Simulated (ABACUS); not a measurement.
Electronic-structure run of GaAs

System: GaAs (F-43m, 2 atoms in the cell).
Method: Kohn-Sham DFT of a periodic cell, BLYP, unnamed-code NC PBE, no spin polarisation (ABACUS 3.10.1).

The structure derives from an entry of the Crystallography Open Database. It belongs to a series of runs on one base structure; here: bands on the converged density.

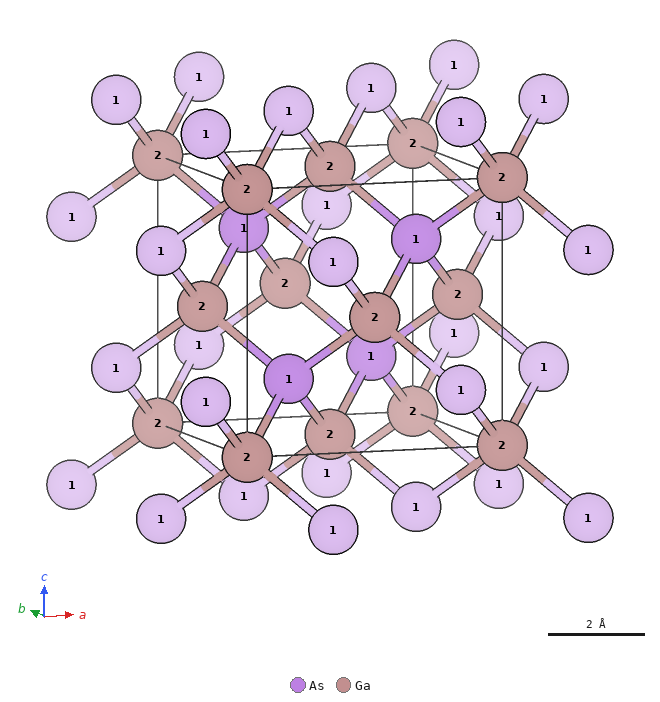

The structure (ball-and-stick view of the cell 4 times as large as that of the calculation, set on its symmetry axes, seen slightly off an axis; neighbours outside the cell are drawn fainter; atoms are numbered from 1 in the order of the input). Near neighbours in the crystal (not all of them lie inside the picture): As has 4 Ga at 2.45 Å; Ga has 4 As at 2.45 Å.

Key numbers

| quantity | value |
| --- | --- |
| outcome | converged |
| space group (tolerance 0.01 Å) | F-43m (216) |
| electrons treated | 28 |
| Fermi energy of the self-consistent step | 9.426 eV |
| gap on the band path | 0.44 eV |
| hardware | 4 threads of Intel Xeon (Sapphire Rapids), 16 GiB of memory available, shared host |
| wall time | 1 s (CPU time 3.9 s) |
| peak memory | 0.44 GiB |

Notes

Points of doubt noted for this run: home made orbitals.

Input file
```
INPUT_PARAMETERS
suffix              GaAs
calculation         nscf
basis_type          lcao
pseudo_dir          ./
orbital_dir         ./
symmetry            -1
dft_functional      GGA_X_B88+GGA_C_LYP
ecutwfc             100.0
pseudo_rcut         10
nspin               1
nbands              24
ks_solver           scalapack_gvx
smearing_method     fd
smearing_sigma      0.00367493
scf_thr             1e-07
scf_nmax            100
mixing_type         broyden
mixing_beta         0.7
init_chg            file
out_band            1
```

File STRU
```
ATOMIC_SPECIES
As 74.9216 As.upf
Ga 69.7230 Ga.upf

NUMERICAL_ORBITAL
As_confined-atom_7au_2s2p2d.orb
Ga_confined-atom_8au_2s2p2d.orb

LATTICE_CONSTANT
1.8897261246

LATTICE_VECTORS
0.0000000000 2.8268500000 2.8268500000
2.8268500000 0.0000000000 2.8268500000
2.8268500000 2.8268500000 0.0000000000

ATOMIC_POSITIONS
Cartesian

As
0.0
1
4.2402750000 4.2402750000 4.2402750000 1 1 1

Ga
0.0
1
0.0000000000 0.0000000000 0.0000000000 1 1 1
```

File KPT
```
K_POINTS
12
Line
0.00000000 0.00000000 0.00000000 10 // G
0.50000000 0.00000000 0.50000000 10 // X
0.50000000 0.25000000 0.75000000 10 // W
0.37500000 0.37500000 0.75000000 10 // K
0.00000000 0.00000000 0.00000000 10 // G
0.50000000 0.50000000 0.50000000 10 // L
0.62500000 0.25000000 0.62500000 10 // U
0.50000000 0.25000000 0.75000000 10 // W
0.50000000 0.50000000 0.50000000 10 // L
0.37500000 0.37500000 0.75000000 1 // K
0.62500000 0.25000000 0.62500000 10 // U
0.50000000 0.00000000 0.50000000 1 // X
```

Run as:
```bash
OMP_NUM_THREADS=1 mpirun -np 4 abacus > log
```

Log
```
ABACUS v3.10.1

               Atomic-orbital Based Ab-initio Computation at UStc

 ------------------------------------------------------------------------------------

 READING GENERAL INFORMATION
                           global_out_dir = OUT.GaAs/
                           global_in_card = INPUT
                               pseudo_dir = ./
                              orbital_dir = ./
                                    DSIZE = 4
                                    GSIZE = 1

 READING UNITCELL INFORMATION
                                    ntype = 2
                  lattice constant (Bohr) = 1.88973
              lattice constant (Angstrom) = 1

 READING ATOM TYPE 1
                               atom label = As
                      L=0, number of zeta = 2
                      L=1, number of zeta = 2
                      L=2, number of zeta = 2
             number of atom for this type = 1

 READING ATOM TYPE 2
                               atom label = Ga
                      L=0, number of zeta = 2
                      L=1, number of zeta = 2
                      L=2, number of zeta = 2
             number of atom for this type = 1

                        TOTAL ATOM NUMBER = 2
CARTESIAN COORDINATES ( UNIT =       1.889726124600 Bohr ).
    atom                   x                   y                   z     mag                  vx                  vy                  vz
tauc_As1            4.2402750000        4.2402750000        4.2402750000  0.0000        0.0000000000        0.0000000000        0.0000000000
tauc_Ga1            0.0000000000        0.0000000000        0.0000000000  0.0000        0.0000000000        0.0000000000        0.0000000000

                          Volume (Bohr^3) = 304.884
                             Volume (A^3) = 45.1791

 Lattice vectors: (Cartesian coordinate: in unit of a_0)
                   +0            +2.82685            +2.82685
             +2.82685                  +0            +2.82685
             +2.82685            +2.82685                  +0
 Reciprocal vectors: (Cartesian coordinate: in unit of 2 pi/a_0)
            -0.176875           +0.176875           +0.176875
            +0.176875           -0.176875           +0.176875
            +0.176875           +0.176875           -0.176875
 The esolver type has been set to : ksdft_lcao

                PAO radial cut off (Bohr) = 10

 Read in pseudopotential file is As.upf
                     pseudopotential type = NC
          exchange-correlation functional = PBE
                 nonlocal core correction = 1
                        valence electrons = 15
                                     lmax = 2
                           number of zeta = 3
                     number of projectors = 6
                           L of projector = 0
                           L of projector = 0
                           L of projector = 1
                           L of projector = 1
                           L of projector = 2
                           L of projector = 2
 XC functional updated to : GGA_X_B88+GGA_C_LYP
          exchange-correlation functional = GGA_X_B88+GGA_C_LYP
                PAO radial cut off (Bohr) = 10

 Read in pseudopotential file is Ga.upf
                     pseudopotential type = NC
          exchange-correlation functional = PBE
                 nonlocal core correction = 1
                        valence electrons = 13
                                     lmax = 2
                           number of zeta = 3
                     number of projectors = 6
                           L of projector = 0
                           L of projector = 0
                           L of projector = 1
                           L of projector = 1
                           L of projector = 2
                           L of projector = 2
 XC functional updated to : GGA_X_B88+GGA_C_LYP
          exchange-correlation functional = GGA_X_B88+GGA_C_LYP
     initial pseudo atomic orbital number = 18

 SETUP THE ELECTRONS NUMBER
            electron number of element As = 15
      total electron number of element As = 15
            electron number of element Ga = 13
      total electron number of element Ga = 13
            AUTOSET number of electrons:  = 28
                           occupied bands = 14
                                   NLOCAL = 36
                                   NBANDS = 24
                                   NBANDS = 24
                                   NLOCAL = 36

%%%%%%%%%%%%%%%%%%%%%%%%%%%%%%%%%%%%%%%%%%%%%%%%%%%%%%%%%%%%%%%%%%%%%%%%%%%%%%%%%%%%%%%%%%%%%%%%%%%%%%%%%%
 Warning: the number of valence electrons in pseudopotential > 5 for As: [Ar] 3d10 4s2 4p3
 Warning: the number of valence electrons in pseudopotential > 3 for Ga: [Ar] 3d10 4s2 4p1
 Pseudopotentials with additional electrons can yield (more) accurate outcomes, but may be less efficient.
 If you're confident that your chosen pseudopotential is appropriate, you can safely ignore this warning.
%%%%%%%%%%%%%%%%%%%%%%%%%%%%%%%%%%%%%%%%%%%%%%%%%%%%%%%%%%%%%%%%%%%%%%%%%%%%%%%%%%%%%%%%%%%%%%%%%%%%%%%%%%

 SETUP THE PLANE WAVE BASIS
 energy cutoff for charge/potential (unit:Ry) = 400
            fft grid for charge/potential = [ 50, 50, 50 ]
                        fft grid division = [ 5, 5, 5 ]
        big fft grid for charge/potential = [ 10, 10, 10 ]
                                     nbxx = 300
                                     nrxx = 37500

 SETUP PLANE WAVES FOR CHARGE/POTENTIAL
                    number of plane waves = 41151
                         number of sticks = 1573

 PARALLEL PW FOR CHARGE/POTENTIAL
     PROC   COLUMNS(POT)             PW
        1            394          10289
        2            393          10287
        3            393          10288
        4            393          10287
 --------------- sum -------------------
        4           1573          41151
                            number of |g| = 388
                                  max |g| = 36.1653
                                  min |g| = 0

----------- Double Check Mixing Parameters Begin ------------
mixing_type: broyden
mixing_beta: 0.7
mixing_gg0: 1
mixing_gg0_min: 0.1
mixing_ndim: 8
----------- Double Check Mixing Parameters End ------------

 SETUP K-POINTS
                                    nspin = 1
                                   nkstot = 102
K-POINTS DIRECT COORDINATES
 KPOINTS    DIRECT_X    DIRECT_Y    DIRECT_Z  WEIGHT
       1  0.00000000  0.00000000  0.00000000  1.0000
       2  0.05000000  0.00000000  0.05000000  1.0000
       3  0.10000000  0.00000000  0.10000000  1.0000
       4  0.15000000  0.00000000  0.15000000  1.0000
       5  0.20000000  0.00000000  0.20000000  1.0000
       6  0.25000000  0.00000000  0.25000000  1.0000
       7  0.30000000  0.00000000  0.30000000  1.0000
       8  0.35000000  0.00000000  0.35000000  1.0000
       9  0.40000000  0.00000000  0.40000000  1.0000
      10  0.45000000  0.00000000  0.45000000  1.0000
      11  0.50000000  0.00000000  0.50000000  1.0000
      12  0.50000000  0.02500000  0.52500000  1.0000
      13  0.50000000  0.05000000  0.55000000  1.0000
      14  0.50000000  0.07500000  0.57500000  1.0000
      15  0.50000000  0.10000000  0.60000000  1.0000
      16  0.50000000  0.12500000  0.62500000  1.0000
      17  0.50000000  0.15000000  0.65000000  1.0000
      18  0.50000000  0.17500000  0.67500000  1.0000
      19  0.50000000  0.20000000  0.70000000  1.0000
      20  0.50000000  0.22500000  0.72500000  1.0000
      21  0.50000000  0.25000000  0.75000000  1.0000
      22  0.48750000  0.26250000  0.75000000  1.0000
      23  0.47500000  0.27500000  0.75000000  1.0000
      24  0.46250000  0.28750000  0.75000000  1.0000
      25  0.45000000  0.30000000  0.75000000  1.0000
      26  0.43750000  0.31250000  0.75000000  1.0000
      27  0.42500000  0.32500000  0.75000000  1.0000
      28  0.41250000  0.33750000  0.75000000  1.0000
      29  0.40000000  0.35000000  0.75000000  1.0000
      30  0.38750000  0.36250000  0.75000000  1.0000
[... 72 further k points ...]

           k-point number in this process = 102
       minimum distributed K point number = 102

[... K-POINTS CARTESIAN COORDINATES: 102 rows ...]

[... K-POINTS DIRECT COORDINATES: 102 rows ...]

 SETUP PLANE WAVES FOR WAVE FUNCTIONS
     energy cutoff for wavefunc (unit:Ry) = 100
              fft grid for wave functions = [ 50, 50, 50 ]
                    number of plane waves = 6231
                         number of sticks = 439

 PARALLEL PW FOR WAVE FUNCTIONS
     PROC   COLUMNS(POT)             PW
        1            110           1558
        2            110           1558
        3            109           1557
        4            110           1558
 --------------- sum -------------------
        4            439           6231

 SET NONLOCAL PSEUDOPOTENTIAL PROJECTORS
 SET NONLOCAL PSEUDOPOTENTIAL PROJECTORS
 max number of nonlocal projetors among all species is 6

 -------------------------------------------
 NONSELF-CONSISTENT
 -------------------------------------------

 SETUP SEARCHING RADIUS FOR PROGRAM TO SEARCH ADJACENT ATOMS
                  longest orb rcut (Bohr) = 8
   longest nonlocal projector rcut (Bohr) = 1.94
                     search radius (Bohr) = 19.9
              searching radius is (Bohr)) = 19.9
         searching radius unit is (Bohr)) = 1.89
                         PeriodicBoundary = 1
                        Radius(unit:lat0) = 10.5
                                   glayer = [ 5, 5, 5 ]
                             glayer_minus = [ 4, 4, 4 ]

Find the coordinate range of the input atom(unit:lat0).
                                  min_tau = [ -22.6, -22.6, -22.6 ]
                                  max_tau = [ 26.9, 26.9, 26.9 ]
                                BoxNumber = [ 9, 9, 9 ]

 SETUP EXTENDED REAL SPACE GRID FOR GRID INTEGRATION
                          real space grid = [ 50, 50, 50 ]
                 big cell numbers in grid = [ 10, 10, 10 ]
             meshcell numbers in big cell = [ 5, 5, 5 ]
                        extended fft grid = [ 13, 13, 13 ]
                dimension of extened grid = [ 37, 37, 37 ]
                            UnitCellTotal = 125
              Atom number in sub-FFT-grid = 2
    Local orbitals number in sub-FFT-grid = 36
                                ParaV.nnr = 23814
                                 init_chg = file
 try to read charge from file
 Read in the charge density: OUT.GaAs//GaAs-CHARGE-DENSITY.restart

 LCAO ALGORITHM --------------- ION=   1  ELEC=   1--------------------------------
[... levels at 102 k points of this process ...]

 Density error is 0.00000000000
----------------------------------------------------------
     Energy           Rydberg                 eV
----------------------------------------------------------
 E_KohnSham     -364.5652657966      -4960.1649077188
 E_KS(sigma->0) -364.5652468764      -4960.1646502951
 E_Harris       -364.5652657966      -4960.1649077188
 E_band         -20.7861198713       -282.8096695611
 E_one_elec     -192.2475626890      -2615.6622791828
 E_Hartree      114.9068107237       1563.3873648493
 E_xc           -88.8716422100       -1209.1607246731
 E_Ewald        -198.3528337807      -2698.7287538649
 E_entropy(-TS) -0.0000378406        -0.0005148472
 E_descf        0.0000000000         0.0000000000
 E_exx          0.0000000000         0.0000000000
 E_Fermi        0.6933228149         9.4331408360
----------------------------------------------------------

 charge density convergence is achieved
 final etot is -4960.1649077 eV
 EFERMI = 9.4331408360 eV

 STATE ENERGY(eV) AND OCCUPATIONS    NSPIN == 1
 1/102 kpoint (Cartesian) = 0.0000 0.0000 0.0000 (1274 pws)
       1       -25.7388      0.0196078
       2       -25.7388      0.0196078
       3       -25.7388      0.0196078
       4       -25.7235      0.0196078
       5       -25.7235      0.0196078
       6       -5.66727      0.0196078
       7       -5.66727      0.0196078
       8       -5.66727      0.0196078
       9       -5.58593      0.0196078
      10       -5.58593      0.0196078
      11       -3.55382      0.0196078
      12        9.17668      0.0194924
      13        9.17668      0.0194924
      14        9.17668      0.0194924
      15        9.61937    0.000461823
      16        12.9776    3.20112e-33
      17        12.9776    3.20112e-33
      18        12.9776    3.20112e-33
      19        18.2028    1.31768e-78
      20        19.5540        0.00000
      21        19.5540        0.00000
      22        22.0251        0.00000
      23        22.0251        0.00000
      24        22.0251        0.00000

 2/102 kpoint (Cartesian) = 0.0000 0.017688 0.0000 (1276 pws)
       1       -25.7388      0.0196078
       2       -25.7387      0.0196078
       3       -25.7387      0.0196078
       4       -25.7235      0.0196078
       5       -25.7234      0.0196078
       6       -5.67095      0.0196078
       7       -5.66608      0.0196078
       8       -5.66608      0.0196078
       9       -5.58637      0.0196078
      10       -5.58560      0.0196078
      11       -3.51633      0.0196078
      12        8.45249      0.0196078
      13        9.05030      0.0195986
      14        9.05030      0.0195986
      15        10.3313    3.09674e-10
      16        12.8642    3.09324e-32
      17        13.1549    9.23089e-35
      18        13.1549    9.23089e-35
      19        18.3891    3.17807e-80
      20        19.0814    3.08134e-86
      21        19.5965        0.00000
      22        22.1731        0.00000
      23        22.1731        0.00000
      24        22.6219        0.00000

 3/102 kpoint (Cartesian) = 0.0000 0.035375 0.0000 (1277 pws)
       1       -25.7388      0.0196078
       2       -25.7385      0.0196078
       3       -25.7385      0.0196078
       4       -25.7235      0.0196078
       5       -25.7234      0.0196078
       6       -5.68117      0.0196078
       7       -5.66260      0.0196078
       8       -5.66260      0.0196078
       9       -5.58778      0.0196078
      10       -5.58468      0.0196078
      11       -3.40424      0.0196078
      12        7.55772      0.0196078
      13        8.73159      0.0196078
      14        8.73159      0.0196078
      15        11.1574    2.06691e-17
      16        12.5920    7.16302e-30
      17        13.6259    7.49736e-39
      18        13.6259    7.49736e-39
      19        18.2394    6.33888e-79
      20        18.9159    8.44337e-85
      21        19.7241        0.00000
      22        22.5989        0.00000
      23        22.5989        0.00000
      24        23.8783        0.00000

 4/102 kpoint (Cartesian) = 0.0000 0.053063 0.0000 (1279 pws)
       1       -25.7388      0.0196078
       2       -25.7382      0.0196078
       3       -25.7382      0.0196078
       4       -25.7236      0.0196078
       5       -25.7233      0.0196078
       6       -5.69592      0.0196078
       7       -5.65716      0.0196078
       8       -5.65716      0.0196078
       9       -5.59020      0.0196078
      10       -5.58326      0.0196078
      11       -3.21971      0.0196078
      12        6.67771      0.0196078
      13        8.32583      0.0196078
      14        8.32583      0.0196078
      15        11.7158    2.92193e-22
      16        12.3940    3.75304e-28
      17        14.2832    1.46476e-44
      18        14.2832    1.46476e-44
      19        17.5413    7.34881e-73
      20        19.6639        0.00000
      21        19.9376        0.00000
      22        23.2551        0.00000
      23        23.2551        0.00000
      24        25.4325        0.00000

 5/102 kpoint (Cartesian) = 0.0000 0.070750 0.0000 (1282 pws)
       1       -25.7388      0.0196078
       2       -25.7379      0.0196078
       3       -25.7379      0.0196078
       4       -25.7237      0.0196078
       5       -25.7231      0.0196078
       6       -5.71283      0.0196078
       7       -5.65026      0.0196078
       8       -5.65026      0.0196078
       9       -5.59356      0.0196078
      10       -5.58150      0.0196078
      11       -2.96784      0.0196078
      12        5.82555      0.0196078
      13        7.90670      0.0196078
      14        7.90670      0.0196078
      15        11.6048    2.68976e-21
      16        12.6059    5.42608e-30
      17        15.0489    3.26689e-51
      18        15.0489    3.26689e-51
      19        17.1701    1.23155e-69
      20        20.2379        0.00000
      21        20.5663        0.00000
      22        24.0646        0.00000
      23        24.0646        0.00000
      24        27.0202        0.00000

 6/102 kpoint (Cartesian) = 0.0000 0.088438 0.0000 (1279 pws)
       1       -25.7389      0.0196078
       2       -25.7376      0.0196078
       3       -25.7376      0.0196078
       4       -25.7238      0.0196078
       5       -25.7230      0.0196078
       6       -5.72987      0.0196078
       7       -5.64257      0.0196078
       8       -5.64257      0.0196078
       9       -5.59754      0.0196078
      10       -5.57958      0.0196078
      11       -2.65667      0.0196078
      12        5.00810      0.0196078
      13        7.51527      0.0196078
      14        7.51527      0.0196078
      15        11.3015    1.15847e-18
      16        12.6566    1.96789e-30
      17        15.8752    2.17284e-58
      18        15.8752    2.17284e-58
      19        17.2288    3.80606e-70
      20        20.6263        0.00000
      21        21.5409        0.00000
      22        24.9243        0.00000
      23        24.9243        0.00000
      24        28.3311        0.00000

[... levels at 96 further k points ...]

 --------------------------------------------
 !FINAL_ETOT_IS -4960.164907718756 eV
 --------------------------------------------

 Output bands in file: OUT.GaAs/BANDS_1.dat
```
